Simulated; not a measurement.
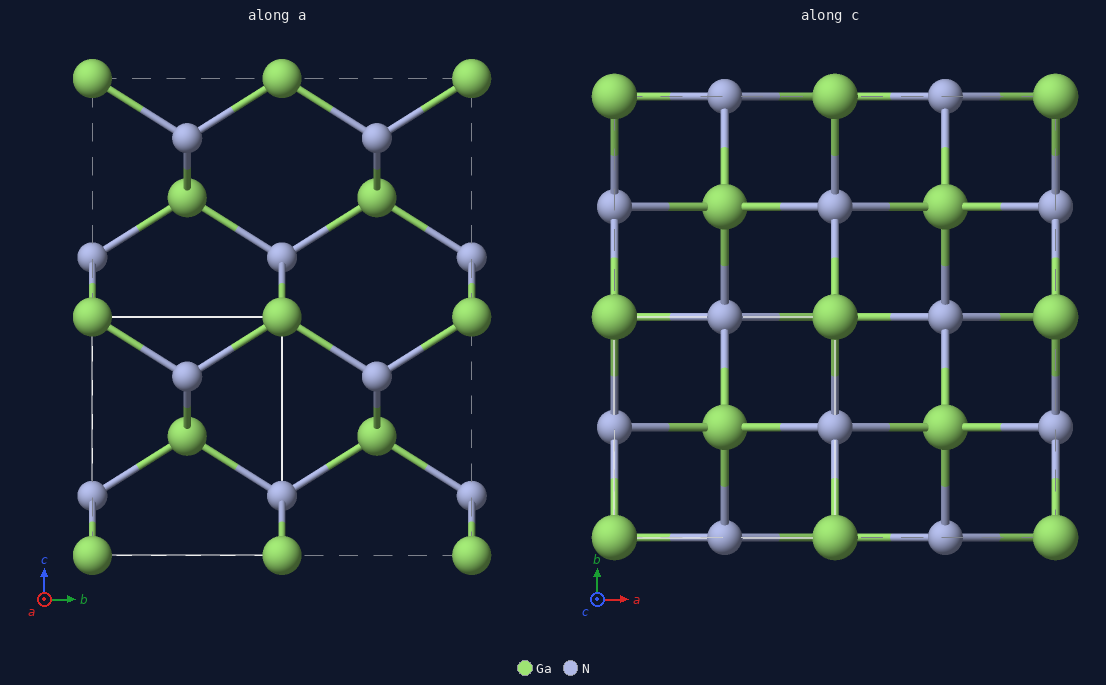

Ball-and-stick drawing of the structure, looking along the a axis and along the c axis. The solid frame is a single conventional unit cell within a 2×2×2 block.

GaN, space group I-4m2 (No. 119), a = 3.44 Å, b = 3.44 Å, c = 4.33 Å, α = 90.00°, β = 90.00°, γ = 90.00°.

The calculation used DFT PBE, scalar-relativistic, plane waves, PAW, with plane waves up to 420 eV, k-points about 0.23 Å⁻¹ apart, Gaussian smearing of 0.05 eV, no spin polarisation.

Question: What does the calculation say: metal or gapped?

Answer: A semiconductor at this level, with a gap of 0.67 eV on the k-mesh (the true edges may lie between mesh points, so the gap can be somewhat smaller).

Question: Give the pressure and its sign.

Answer: The computed pressure is -12.8 GPa (stretched: it would shrink). The stress isn't hydrostatic: its largest component is 16.7 GPa in size.

The cell started as a structure listed in the Materials Project. The cell was then strained or its atoms displaced on purpose. A calculation with the program used it as input.

At this level of theory the run's own cell isn't at rest (stretched, at -13 GPa), so its distances can differ from those at equilibrium, the more so the softer the solid.

Run time: the PBE single point behind this (2 atoms in its input) needed 2.5 s of wall time on one thread of Intel Xeon Platinum 8375C (Ice Lake), with a peak memory of 0.39 GiB. Command: `dft run input.yaml --threads 1 --pin off --max-ram 2560MiB --backend cpu --events-out ev --progress --plain --runs-dir out`. The host was shared, and the program was a development build.
